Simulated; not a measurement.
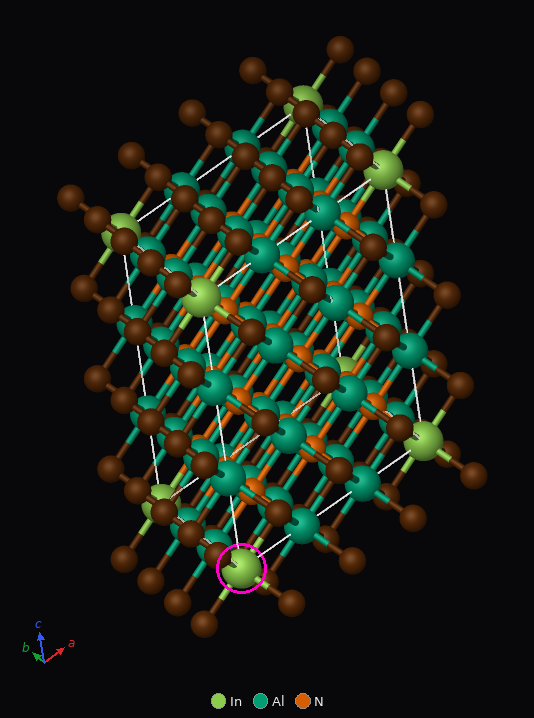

Ball-and-stick drawing of the structure, looking slightly off an axis. Atoms at the boundary of the simulation cell (the box) are drawn once for each face, edge or corner they touch. Periodic images bonded to atoms of the box are shown as well, in fainter colours.

Cell constants: a = 8.35 Å, b = 8.35 Å, c = 8.35 Å, α = 60.00°, β = 60.00°, γ = 60.00°.

Bonding distances used: Al–N up to 2.48 Å, In–N up to 2.77 Å (cut-off distances).

The composition is Al₂₆InN₂₇.

**What lattice type does the structure have?**

Face-centred cubic.

**Which atom does the ring mark, and what are its neighbours?**

It is the only indium atom in the cell, bonded to six N in an octahedral arrangement at about 2.0 Å.

**Describe the environment of the Al atoms.**

Six N in an octahedral arrangement at about 2.0 Å. Some metal-metal contacts may not be counted.

**Does the bonding give isolated units, chains, sheets or a framework?**

The bonds build a three-dimensional framework.

**How many atoms is each element bonded to?**

Coordination numbers from the bonds drawn: N 6. Some metal-metal contacts may not be counted.

Origin of the cell: an entry, possibly a prediction, of the Crystallography Open Database, repeated into a supercell with a point defect put in. Earlier steps of the study may have refined or changed the cell and positions. It was run through an electronic-structure code as a DFT input.

At this level of theory the cell isn't at rest (compressed, at 40 GPa and forces up to 4.8 eV/Å), so its distances can differ from those at equilibrium, the more so the softer the solid.

Run time: the run behind this (54 atoms in its input) took 53 s of wall time on one thread of Arm Neoverse V2, with a peak memory of 0.96 GiB. Command: `dft run input.yaml --threads 1 --pin off --max-ram 3072MiB --backend cpu --events-out ev --progress --plain --runs-dir out`. The host was shared with other jobs. The program was a development build.
